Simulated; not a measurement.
Given this structure:

```yaml
crystal:
  lattice:
    - [2.54841, 0.00000, 0.00000]
    - [-1.27420, 2.20699, 0.00000]
    - [0.00000, 0.00000, 11.21619]
  atoms:
    - { symbol: B, position: [0.00000, 0.00000, 0.01021] }
    - { symbol: N, position: [0.33333, 0.66667, 0.32402] }
    - { symbol: B, position: [0.66667, 0.33333, 0.34354] }
    - { symbol: N, position: [0.00000, 0.00000, 0.65736] }
    - { symbol: B, position: [0.33333, 0.66667, 0.67688] }
    - { symbol: N, position: [0.66667, 0.33333, 0.99069] }
```

Work out the structure from the coordinates.

The formula is BN. The atoms follow space group R3m (No. 160); the Bravais lattice is rhombohedral (trigonal R). It has 6 atoms to the cell (3 B, 3 N). The polyhedra are BN3 triangles; they share corners. B is linked to three N in a trigonal planar arrangement at 1.49 Å. About every N there are three B in a trigonal planar arrangement at 1.49 Å. The bonds build BN layers parallel to (001).

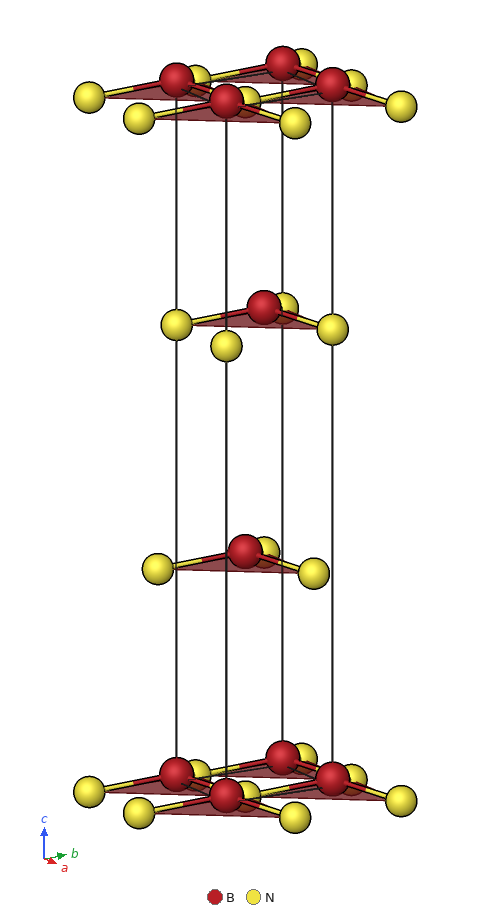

Shown here is a polyhedral view of the crystal, taken slightly off an axis. The conventional unit cell is outlined; an atom on or near a face, edge or corner is repeated at each equivalent position. Some neighbours outside the box are added. Colours: boron red, nitrogen yellow.

The initial geometry was a structure listed in the Materials Project. The cell was then strained or its atoms displaced on purpose. It was the input of a calculation with the program.

At this level of theory the cell isn't at rest (stretched, at -10 GPa and force components up to 3.0 eV/Å), so its distances can differ from those at equilibrium, the more so the softer the solid.

Timing: the PBE single point behind this (2 atoms in its input) took 11 s on one thread (processor not recorded). The command was `dft run input.yaml --threads 1 --pin off --max-ram 1331MiB --backend cpu --events-out ev --progress --plain --runs-dir out`. The program was a development build.
